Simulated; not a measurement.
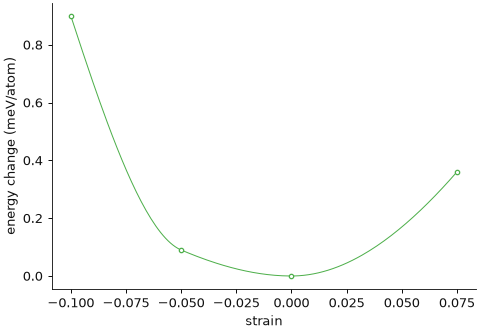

The picture above shows the energy change against strain for Hg, space group P6_3/mmc (No. 194).

Structure:
```yaml
crystal:
  lattice:
    - [3.34263, 0.00000, 0.00000]
    - [-1.67132, 2.89480, 0.00000]
    - [0.00000, 0.00000, 5.30596]
  atoms:
    - { symbol: Hg, position: [0.66667, 0.33333, 0.75000] }
    - { symbol: Hg, position: [0.33333, 0.66667, 0.25000] }
```

Method: homogeneous strain of a crystal along one Voigt pattern with engineering shear, fractional coordinates fixed, by plane-wave density functional theory with PAW datasets, free energies less that of the undisturbed cell, pressure positive in compression; scalar-relativistic. Level: PBE with D3(BJ), no spin polarisation.

wave cutoff 420 eV; k mesh 24×24×12; occupations Gaussian; smearing width 0.15 eV; k shift (0, 0, 0) (mesh steps); start relaxed; strain pattern (0, 0, 0, 0, 0, 1) (xx yy zz yz xz xy with engineering shear).

From this curve and the settings, what does the calculation give for the tensile stress summed over the strain pattern and pressure at the same points?

The tensile stress summed over the strain pattern rises from −0.170 GPa at strain −0.100 to 0.100 GPa at 0.075, and changes sign near 0.000. The pressure goes from −0.083 GPa at strain −0.100 to −0.050 GPa at 0.075, not monotonically, with a high of 0.029 GPa at 0.000, and changes sign near −0.032 and 0.028.

| strain | tensile stress summed over the strain pattern (GPa) | pressure (GPa) |
| --- | --- | --- |
| −0.100 | −0.170 | −0.083 |
| −0.050 | −0.038 | −0.016 |
| 0.000 | 0.000 | 0.029 |
| 0.075 | 0.100 | −0.050 |

Cost: 4 of the runs behind this (PBE+D3(BJ) single point; inputs of 2 atoms) needed 21 s to 2.2 min of wall time each, on one thread of Arm Neoverse V1. Launch command: `dft run input.yaml --threads 1 --pin off --max-ram 2560MiB --backend cpu --events-out ev --progress --plain --runs-dir out`. The hosts were shared, and the program was a development build.
